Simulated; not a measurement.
Given this structure:

```cif
data_structure
_symmetry_space_group_name_H-M 'I -4 2 d'
_symmetry_Int_Tables_number 122
_cell_length_a 5.0028
_cell_length_b 5.0028
_cell_length_c 7.3981
_cell_angle_alpha 90.000
_cell_angle_beta 90.000
_cell_angle_gamma 90.000
_cell_volume 185.16
loop_
_atom_site_label
_atom_site_type_symbol
_atom_site_symmetry_multiplicity
_atom_site_Wyckoff_symbol
_atom_site_fract_x
_atom_site_fract_y
_atom_site_fract_z
_atom_site_occupancy
Si1 Si 4 a 0.00000 0.00000 0.00000 1
O1 O 8 d 0.08163 0.25000 0.12500 1
```

### Summarise the structure in words.

Chemical formula SiO2. Its lattice is body-centred tetragonal, its space group I-42d (No. 122). The cell comprises 4 formula units: 4 Si, 8 O. Around each Si lie four O in a tetrahedral arrangement at 1.61 Å. Each O has two Si in a bent arrangement at 1.61 Å. The bonds build a three-dimensional framework.

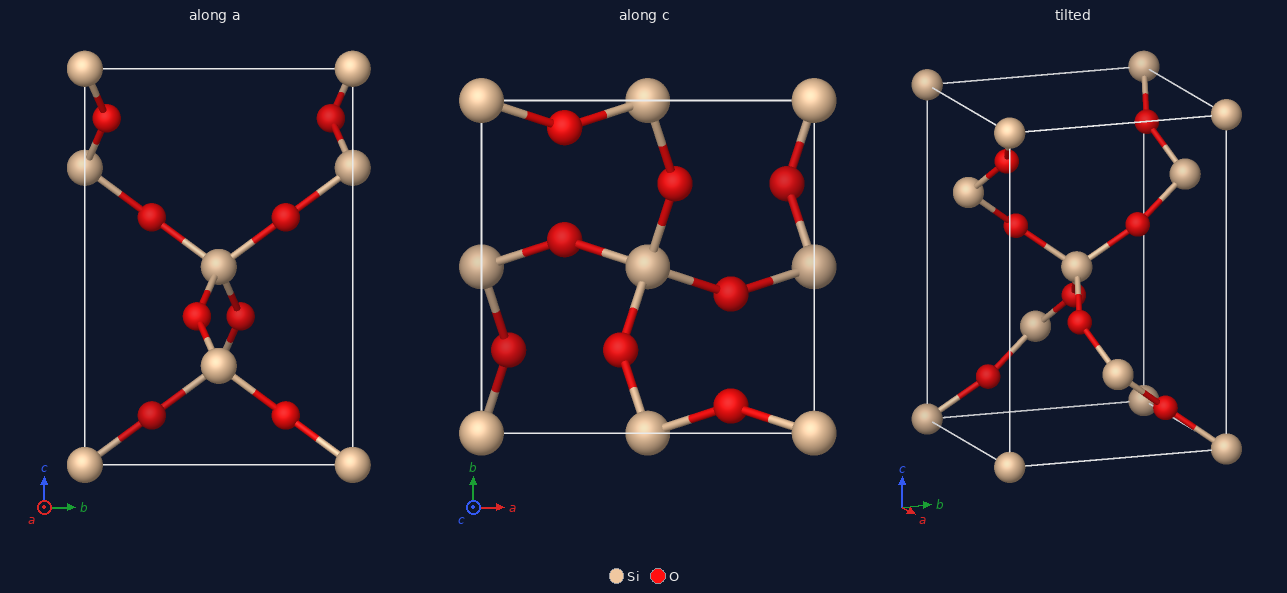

We look at a ball-and-stick model of the crystal along the a axis, along the c axis and slightly off an axis. Atoms at the boundary of the conventional unit cell (the box) are drawn once for each face, edge or corner they touch.

The model was built from a structure listed in the Materials Project. Later steps of the study changed the cell or its atoms. The atoms were relaxed in a fixed cell with DFT LDA, scalar-relativistic, plane waves, PAW.

Run time: the LDA relaxation behind this (12 atoms in its input) needed 78 s of wall time on one thread of virtual AMD Turin (Zen 5), with a peak memory of 0.5 GiB. Command: `dft run input.yaml --threads 1 --pin off --max-ram 2560MiB --backend cpu --events-out ev --progress --plain --runs-dir out`. The host was shared with other jobs. The program was a development build.
